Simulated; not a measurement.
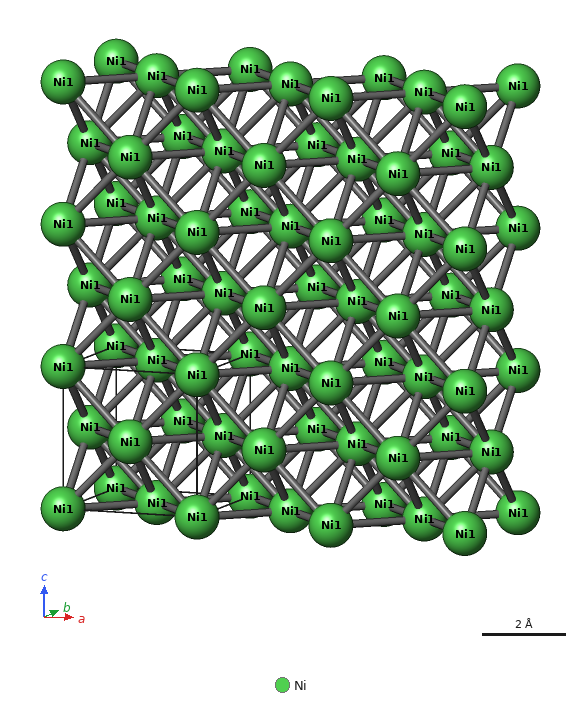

Figure 1. The input geometry of the first run (ball-and-stick view of the cell 4 times as large as that of the calculation, set on its symmetry axes, repeated 3 × 1 × 3, seen slightly off an axis; atoms are numbered from 1 in the order of the input). Near neighbours in the crystal (not all of them lie inside the picture): Ni has 12 Ni at 2.46 Å.

**Ni: one change and its effect**

System: Ni (Fm-3m, 1 atom in the cell).
Method of the first run: Kohn-Sham DFT of a periodic cell, PBE with D3(BJ), built-in PAW, spin-polarised.

The structure derives from a Materials Project entry. Text and figures count atoms from 1; the logs count them from 0 in places.

**The input, the first run**
```yaml
crystal:
  lattice:
    - [0.0, 1.737572933, 1.737572933]
    - [1.737572933, 0.0, 1.737572933]
    - [1.737572933, 1.737572933, 0.0]
  atoms:
    - { symbol: Ni, position: [0.0, 0.0, 0.0], spin: 1.0 }
hamiltonian:
  xc: pbe
  pseudopotentials: { kind: paw }
  dispersion: d3bj
magnetization:
  spin_polarized: true
kpoints:
  mp_grid: { grid: [10, 10, 10] }
scf:
  occupations: { method: fermi_dirac, width: 0.05 }
output:
  forces: true
  stress: true
  eigenvalues: true
relax:
  f_tol: 0.01
  max_steps: 40
  cell: { stress_tol: 0.05 }
```

Command:
```bash
dft run input.yaml --threads 2 --pin off --max-ram 5632MiB --backend cpu --events-out ev --progress --plain --runs-dir out
```

Hardware: 2 threads of Arm Neoverse V1, 24 GiB of memory available, shared host.

**Output, shortened to warnings, some set-up lines, iterations and results (the first run)**
```
Basis set: ecut = 420 eV, 181 PW (Γ), exchange–correlation on 36×36×36 points (8 copies of the dense FFT grid, shifted against one another)
Symmetry: 48 space group operations
k-points: 47 of 1000
Initial density: superposition of atomic densities (chi_scale 0.1, normalization cell)
[...]
SCF iter   1: F=—  HF=-5839.459852 eV  |F-HF|=—  |Δ(HF+E_count)|=         —  Δρ=6.77e-2 (↑4.82e-2 ↓6.77e-2)  dr2=8.25e-1  dr2_m=1.58e-2  M=0.862 μB ∫|m|=0.930 μB  β_m=0.30  …
SCF iter   2: F=—  HF=-5839.283510 eV  |F-HF|=—  |Δ(HF+E_count)|=   1.76e-1  Δρ=4.41e-2 (↑3.82e-2 ↓4.41e-2)  dr2=3.08e-1  dr2_m=9.16e-3  M=0.791 μB ∫|m|=0.872 μB  β_m=0.24  …
SCF iter   3: F=—  HF=-5839.463218 eV  |F-HF|=—  |Δ(HF+E_count)|=   1.80e-1  Δρ=1.93e-2 (↑1.32e-2 ↓1.93e-2)  dr2=2.74e-2  dr2_m=6.89e-3  M=0.793 μB ∫|m|=0.875 μB  β_m=0.62  …
SCF iter   4: F=—  HF=-5840.116653 eV  |F-HF|=—  |Δ(HF+E_count)|=         —  Δρ=2.93e-2 (↑1.23e-2 ↓2.93e-2)  dr2=1.00e-1  dr2_m=8.39e-3  M=0.731 μB ∫|m|=0.811 μB  β_m=0.62  …
SCF iter   5: F=—  HF=-5840.249352 eV  |F-HF|=—  |Δ(HF+E_count)|=   1.33e-1  Δρ=2.98e-2 (↑2.98e-2 ↓2.60e-2)  dr2=1.66e-1  dr2_m=4.52e-4  M=0.743 μB ∫|m|=0.824 μB  β_m=0.39  …
[... 31 lines ...]
SCF iter   5: F=—  HF=-5840.200574 eV  |F-HF|=—  |Δ(HF+E_count)|=   1.19e-9  Δρ=1.23e-6 (↑1.77e-7 ↓1.23e-6)  dr2=1.08e-10  dr2_m=3.35e-11  M=0.720 μB ∫|m|=0.800 μB  β_m=0.70  …
SCF iter   6: F=—  HF=-5840.200574 eV  |F-HF|=—  |Δ(HF+E_count)|=  4.27e-10  Δρ=2.45e-7 (↑1.37e-7 ↓2.45e-7)  dr2=7.24e-13  dr2_m=3.48e-12  M=0.720 μB ∫|m|=0.800 μB  β_m=0.85  …
SCF iter   7: F=-5840.200574 eV  HF=-5840.200574 eV  |F-HF|=1.82e-12  |Δ(HF+E_count)|=  3.09e-11  Δρ=2.24e-8 (↑1.33e-8 ↓2.24e-8)  dr2=7.14e-14  dr2_m=2.85e-15  M=0.720 μB …
SCF 4 converged in 7 iterations: F = -5840.200574 eV  dr2 = 7.14e-14
relax step   4: F+E_penalty+E_count = -5840.20057447 eV  Δ(F+E_penalty+E_count) = -2.624e-5 eV  max|allowed force component| = 0.000e0 eV/Å  Δτ_max = 0.0000 Å  P = -0.003 GPa …
basis re-selected at this cell: Δ(F+E_penalty+E_count) = -2.624e-5 eV, ΔP = -0.008 GPa vs the last step (what re-selecting the basis moved, of the pressure what is left beyond the Pulay correction that the steps carried, after the strain that the cell walked since its last selection, with what the …
SCF converged after 7 iterations
Magnetization: 0.7196 μB (9.3598 up, 8.6402 down)
Absolute magnetization: 0.8009 μB (∫|ρ↑−ρ↓|, with the PAW one-centre terms)
Spin contamination: 0.0069 ħ² per cell (⟨S²⟩ above its minimum at these occupations)
Per-site moments (μB) at R_I (Å): [(0.755009161351864, 1.015493339678815)]
Free energy (F): -5840.200574 eV
Harris-Foulkes:  -5840.200574 eV  (|F-HF|=1.82e-12)
Internal energy: -5840.187913 eV  (E = F + TS)
E sigma→0 (E₀):  -5840.194244 eV
Entropy (-TS):   -0.012662 eV (-12.662 meV/atom)
Fermi energy:    18.917686 eV
--- Per-component energies (eV) ---
  E_band       = -272.970225
  E_kinetic    = 282.617301
  E_local      = -3385.387599  (includes V_loc(G=0)·N_el)
  E_nonlocal   = 635.050678
  E_hartree    = 1414.317520
  E_xc         = -85.136078
  E_vxc        = -109.806417  (∫ρ·V_xc dr)
  E_paw        = -1629.145998  (= ΣΔE_a)
  E_vpaw       = -524.079776  (= ΣTr[D̂ρ^β])
  E_aug_tail   = 0.000567  (compensation charges beyond the density's cutoff)
  E_ewald      = -3072.026555
  E_disp       = -0.477750  (pairwise vdW)
  E_smearing   = -0.012662  (= −TS)
  E_closure    = -0.000000  (closes the sum)
  Σ components = -5840.200574   (vs F -5840.200574, Δ=0.00e0)
--- Forces (eV/Å), atoms counted from 1 ---
  atom   1  Ni     0.00000000     0.00000000     0.00000000
  max |Σ_I F_I| component: 6.57e-32 eV/Å
--- Stress (GPa, compression-positive) ---
       -0.002585       0.000000       0.000000
       -0.000000      -0.002585      -0.000000
        0.000000       0.000000      -0.002585
  P = ⅓ Tr σ = -0.0026 GPa (-0.026 kbar)
--- Relaxed structure (3 steps of the walk, 3 accepted, 1 SCFs on fresh bases) ---
  F+E_penalty+E_count = -5840.20057447 eV   max|allowed force component| = 0.000e0 eV/Å   (the final SCF, on the basis selected at the relaxed cell)
  cell:  # Å, volume = 10.5498 Å³
    - [-3.917067250288484e-34, 1.7407569133010043, 1.7407569133010043]
    - [1.7407569133010043, -5.302371521731973e-34, 1.7407569133010043]
[...]
```

The second run used a changed input.

**The two runs side by side**

```csv
quantity,the first run,the second run
outcome,converged,converged
free energy per atom (eV),−5840.2006,−5840.1910
"energy per atom, smearing taken to zero (eV)",−5840.1942,−5840.1846
gap on the mesh (eV),0.00,0.00
net moment of the cell (μB),0.72,0.72
absolute moment of the cell (μB),0.80,0.80
pressure (GPa),0.00,0.01
volume per atom (Å³),10.55,10.59
largest force (eV/Å),0.000,0.000
SCF iterations,33,37
irreducible k-points,47,47
wall time (shared host),3.8 s,5 s
```

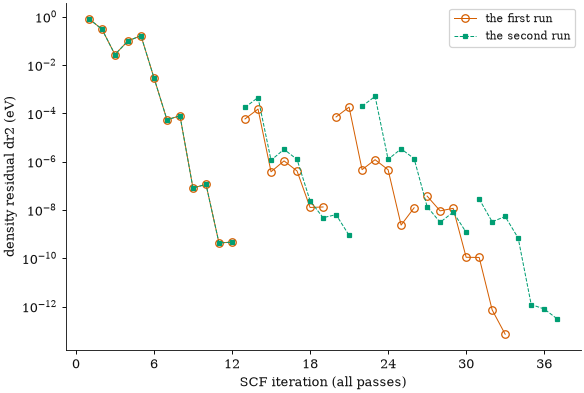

Figure 2. Convergence of the two runs: density residual dr2 against the SCF iteration. A break in a curve parts two SCF passes. The first run takes 33 iterations in all, and the second run takes 37.

What was changed in the input?

The change (lines with − go, lines with + come):
```diff
-  dispersion: d3bj
+  dispersion: d4
```

The total energies belong to different models, so their difference says nothing on which is more stable or more accurate. The volume per atom goes from 10.55 to 10.59 Å³. The SCF takes 37 iterations over all geometry steps against 33.

**Output, shortened to warnings, some set-up lines, iterations and results (the second run)**
```
Basis set: ecut = 420 eV, 181 PW (Γ), exchange–correlation on 36×36×36 points (8 copies of the dense FFT grid, shifted against one another)
Symmetry: 48 space group operations
k-points: 47 of 1000
Initial density: superposition of atomic densities (chi_scale 0.1, normalization cell)
[...]
SCF iter   1: F=—  HF=-5839.449830 eV  |F-HF|=—  |Δ(HF+E_count)|=         —  Δρ=6.77e-2 (↑4.82e-2 ↓6.77e-2)  dr2=8.25e-1  dr2_m=1.58e-2  M=0.862 μB ∫|m|=0.930 μB  β_m=0.30  …
SCF iter   2: F=—  HF=-5839.273488 eV  |F-HF|=—  |Δ(HF+E_count)|=   1.76e-1  Δρ=4.41e-2 (↑3.82e-2 ↓4.41e-2)  dr2=3.08e-1  dr2_m=9.16e-3  M=0.791 μB ∫|m|=0.872 μB  β_m=0.24  …
SCF iter   3: F=—  HF=-5839.453197 eV  |F-HF|=—  |Δ(HF+E_count)|=   1.80e-1  Δρ=1.93e-2 (↑1.32e-2 ↓1.93e-2)  dr2=2.74e-2  dr2_m=6.89e-3  M=0.793 μB ∫|m|=0.875 μB  β_m=0.62  …
SCF iter   4: F=—  HF=-5840.106632 eV  |F-HF|=—  |Δ(HF+E_count)|=         —  Δρ=2.93e-2 (↑1.23e-2 ↓2.93e-2)  dr2=1.00e-1  dr2_m=8.39e-3  M=0.731 μB ∫|m|=0.811 μB  β_m=0.62  …
SCF iter   5: F=—  HF=-5840.239331 eV  |F-HF|=—  |Δ(HF+E_count)|=   1.33e-1  Δρ=2.98e-2 (↑2.98e-2 ↓2.60e-2)  dr2=1.66e-1  dr2_m=4.52e-4  M=0.743 μB ∫|m|=0.824 μB  β_m=0.39  …
[... 35 lines ...]
SCF iter   5: F=—  HF=-5840.190974 eV  |F-HF|=—  |Δ(HF+E_count)|=   7.03e-9  Δρ=5.02e-7 (↑5.02e-7 ↓4.86e-7)  dr2=1.21e-12  dr2_m=2.29e-11  M=0.720 μB ∫|m|=0.801 μB  β_m=0.79  …
SCF iter   6: F=—  HF=-5840.190974 eV  |F-HF|=—  |Δ(HF+E_count)|=  2.99e-10  Δρ=1.60e-7 (↑6.29e-8 ↓1.60e-7)  dr2=7.94e-13  dr2_m=1.17e-12  M=0.720 μB ∫|m|=0.801 μB  β_m=0.89  …
SCF iter   7: F=-5840.190974 eV  HF=-5840.190974 eV  |F-HF|=0.00e0  |Δ(HF+E_count)|=  1.09e-11  Δρ=4.81e-8 (↑2.43e-8 ↓4.81e-8)  dr2=3.08e-13  dr2_m=1.53e-14  M=0.720 μB …
SCF 4 converged in 7 iterations: F = -5840.190974 eV  dr2 = 3.08e-13
relax step   4: F+E_penalty+E_count = -5840.19097378 eV  Δ(F+E_penalty+E_count) = -3.175e-5 eV  max|allowed force component| = 0.000e0 eV/Å  Δτ_max = 0.0000 Å  P = +0.015 GPa …
basis re-selected at this cell: Δ(F+E_penalty+E_count) = -3.175e-5 eV, ΔP = -0.005 GPa vs the last step (what re-selecting the basis moved, of the pressure what is left beyond the Pulay correction that the steps carried, after the strain that the cell walked since its last selection, with what the …
SCF converged after 7 iterations
Magnetization: 0.7202 μB (9.3601 up, 8.6399 down)
Absolute magnetization: 0.8020 μB (∫|ρ↑−ρ↓|, with the PAW one-centre terms)
Spin contamination: 0.0069 ħ² per cell (⟨S²⟩ above its minimum at these occupations)
Per-site moments (μB) at R_I (Å): [(0.7558429821390344, 1.0168082661726494)]
Free energy (F): -5840.190974 eV
Harris-Foulkes:  -5840.190974 eV  (|F-HF|=0.00e0)
Internal energy: -5840.178293 eV  (E = F + TS)
E sigma→0 (E₀):  -5840.184633 eV
Entropy (-TS):   -0.012681 eV (-12.681 meV/atom)
Fermi energy:    18.826451 eV
--- Per-component energies (eV) ---
  E_band       = -274.456596
  E_kinetic    = 282.535033
  E_local      = -3391.824772  (includes V_loc(G=0)·N_el)
  E_nonlocal   = 635.083938
  E_hartree    = 1416.822652
  E_xc         = -85.095170
  E_vxc        = -109.750792  (∫ρ·V_xc dr)
  E_paw        = -1629.180351  (= ΣΔE_a)
  E_vpaw       = -524.145848  (= ΣTr[D̂ρ^β])
  E_aug_tail   = 0.000583  (compensation charges beyond the density's cutoff)
  E_ewald      = -3068.053840
  E_disp       = -0.466366  (pairwise vdW)
  E_smearing   = -0.012681  (= −TS)
  E_closure    = -0.000000  (closes the sum)
  Σ components = -5840.190974   (vs F -5840.190974, Δ=0.00e0)
--- Forces (eV/Å), atoms counted from 1 ---
  atom   1  Ni    -0.00000000     0.00000000     0.00000000
  max |Σ_I F_I| component: 7.40e-32 eV/Å
--- Stress (GPa, compression-positive) ---
        0.014501      -0.000000      -0.000000
       -0.000000       0.014501      -0.000000
       -0.000000      -0.000000       0.014501
  P = ⅓ Tr σ = 0.0145 GPa (0.145 kbar)
--- Relaxed structure (3 steps of the walk, 3 accepted, 1 SCFs on fresh bases) ---
  F+E_penalty+E_count = -5840.19097378 eV   max|allowed force component| = 0.000e0 eV/Å   (the final SCF, on the basis selected at the relaxed cell)
  cell:  # Å, volume = 10.5908 Å³
    - [4.139989776727667e-34, 1.743010958005373, 1.743010958005373]
    - [1.743010958005373, 3.248299670970939e-34, 1.743010958005373]
[...]
```
